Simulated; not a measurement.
System: HfOs, space group Pm-3m (No. 221).

Structure:
```
CELL_PARAMETERS angstrom
3.23900 0.00000 0.00000
0.00000 3.23900 0.00000
0.00000 0.00000 3.23900
ATOMIC_POSITIONS crystal
Hf 0.00000 0.00000 0.00000
Os 0.50000 0.50000 0.50000
```

Method: periodic Kohn-Sham DFT of a crystal at fixed atoms, scaled to the stated factor times the given cell; pressure positive in compression, energy less spherical unpolarised free atoms. Level: PBEsol.

| setting | value |
| --- | --- |
| method | all-electron LAPW |
| relativity | scalar |
| k mesh | 10×10×10 |
| occupations | Fermi–Dirac |
| smearing width | 0.05 eV |
| basis error target | 1 (meV/atom) |
| nucleus | Gaussian |

V(given) is 16.99 Å³/atom.

Describe the result: the energy less free atoms and pressure against V/V(given). The V/V(given) takes the values 0.94, 0.96, 0.98, 0.99, 1.00, 1.01, 1.02, 1.04, 1.06.

A third-order Birch–Murnaghan fit gives V0 = 16.73 Å³/atom, B0 = 237 GPa and B′ = 4.3. The energy less free atoms is −10.5574 eV/atom at V/V(given) 0.94 and −10.5216 eV/atom at 1.06; the lowest computed point is at V/V(given) 0.98 (−10.5848 eV/atom). The pressure falls from 12.2 GPa at V/V(given) 0.94 to −14.9 GPa at 1.06, and changes sign near 0.98.

```csv
V/V(given),energy less free atoms (eV/atom),pressure (GPa)
0.94,-10.5574,12.2
0.96,-10.5770,6.4
0.98,-10.5848,1.1
0.99,-10.5847,-1.3
1.00,-10.5822,-3.5
1.01,-10.5773,-5.7
1.02,-10.5702,-7.7
1.04,-10.5497,-11.5
1.06,-10.5216,-14.9
```

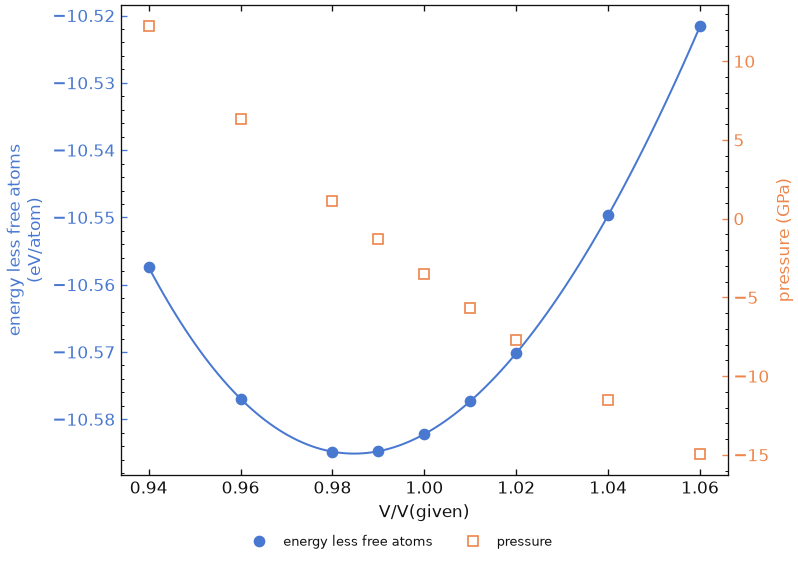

Note: no spin-orbit coupling on heavy atoms.

Run times: 9 timed runs behind this (inputs of 2 atoms) took 15 to 20 s of wall time each (median 16 s), on one thread of AMD EPYC 9R45 (Zen 5). Launch command: `dft run input.yaml --threads 1 --pin off --max-ram 3072MiB --backend cpu --events-out ev --progress --plain --runs-dir out`. The hosts were shared, so the times are rough. The program was a development build.
